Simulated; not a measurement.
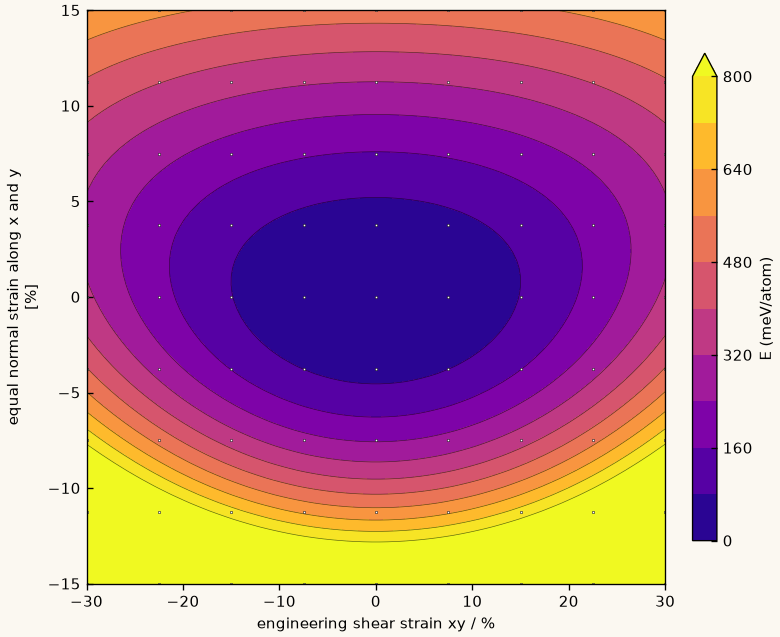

Energy landscape of Al2O3 (Cmc2_1, No. 36; 10 atoms in the cell). The energy is mapped over two homogeneous strains (x along [1 0 0], y along [0 1 0], z along [0 0 1] of the conventional cell). The first coordinate is: engineering shear strain xy; the second: equal normal strain along x and y. Nothing is relaxed (fractional coordinates fixed). Grid: 9 × 9 points; 45 points were computed and 36 follow by symmetry. Points are written as (first, second). All energies are given in meV/atom relative to the lowest grid point. Computed with DFT PBE, scalar-relativistic, plane waves, PAW. Settings: cutoff 520 eV, k-mesh 6×6×6, gaussian smearing 0.05 eV, no spin polarisation.

In the figure: filled contours, dots at the grid points, one colour for all values above the top of the scale. Between grid points the surface is interpolated. 

Q: Describe this landscape.

A: The lowest grid point is at (0.0 %, 0.00 %). It is the only kind of minimum in the scanned range. The highest grid point, (−30.0 %, −15.00 %), lies 2026 meV/atom above the lowest. Round the minimum the two coordinates are nearly uncoupled. The gap on the k-mesh is 4.2 eV at the lowest point and runs from 1.5 to 5.5 eV over the map.

The values on the grid:

| second ↓, first → | −30.0 | −22.5 | −15.0 | −7.5 | 0.0 | 7.5 | 15.0 | 22.5 | 30.0 |
| --- | --- | --- | --- | --- | --- | --- | --- | --- | --- |
| 15.00 | 630 | 579 | 544 | 524 | 517 | 524 | 544 | 579 | 630 |
| 11.25 | 472 | 404 | 356 | 329 | 320 | 329 | 356 | 404 | 472 |
| 7.50 | 358 | 267 | 205 | 168 | 156 | 168 | 205 | 267 | 358 |
| 3.75 | 306 | 188 | 107 | 59 | 43 | 59 | 107 | 188 | 306 |
| 0.00 | 338 | 187 | 82 | 20 | 0 | 20 | 82 | 187 | 338 |
| −3.75 | 483 | 291 | 157 | 79 | 53 | 79 | 157 | 291 | 483 |
| −7.50 | 779 | 536 | 367 | 267 | 234 | 267 | 367 | 536 | 779 |
| −11.25 | 1273 | 966 | 753 | 628 | 586 | 628 | 753 | 966 | 1273 |
| −15.00 | 2026 | 1640 | 1373 | 1215 | 1163 | 1215 | 1373 | 1640 | 2026 |

The input of one point:

```yaml
crystal:
  lattice:
    - [4.8734932269, -2.7888017443, 0.0]
    - [4.8734932269, 2.7888017443, 0.0]
    - [0.0, 0.0, 4.9892140785]
  atoms:
    - { symbol: Al, position: [0.9912209832, 0.6720486692, 0.9318866419] }
    - { symbol: Al, position: [0.3279513308, 0.0087790168, 0.9318866419] }
    - { symbol: Al, position: [0.6720486692, 0.9912209832, 0.4318866419] }
    - { symbol: Al, position: [0.0087790168, 0.3279513308, 0.4318866419] }
    - { symbol: O, position: [0.7833406966, 0.2166593034, 0.4862095676] }
    - { symbol: O, position: [0.896951133, 0.6583411884, 0.5888785743] }
    - { symbol: O, position: [0.3416588116, 0.103048867, 0.5888785743] }
    - { symbol: O, position: [0.6583411884, 0.896951133, 0.0888785743] }
    - { symbol: O, position: [0.103048867, 0.3416588116, 0.0888785743] }
    - { symbol: O, position: [0.2166593034, 0.7833406966, 0.9862095676] }
basis:
  ecutwfc: 520.0
kpoints:
  mp_grid: { grid: [6, 6, 6] }
hamiltonian:
  xc: pbe
  pseudopotentials: { kind: paw, paw: { folder: soft_1 } }
scf:
  occupations: { method: gaussian, width: 0.05 }
output:
  forces: true
  stress: true
  eigenvalues: true
  write_density: true
  write_potential: true
  elf: true
  volumetric_format: npy
```

Each point was launched as `dft run input.yaml --threads 4 --pin off --max-ram 8192MiB --backend cpu --events-out ev --progress --plain --runs-dir out`. Time for the 45 points that were run: 5.7 min on 4 threads of Intel(R) Xeon(R) Gold 6455B (Sapphire Rapids), with other jobs on the host.
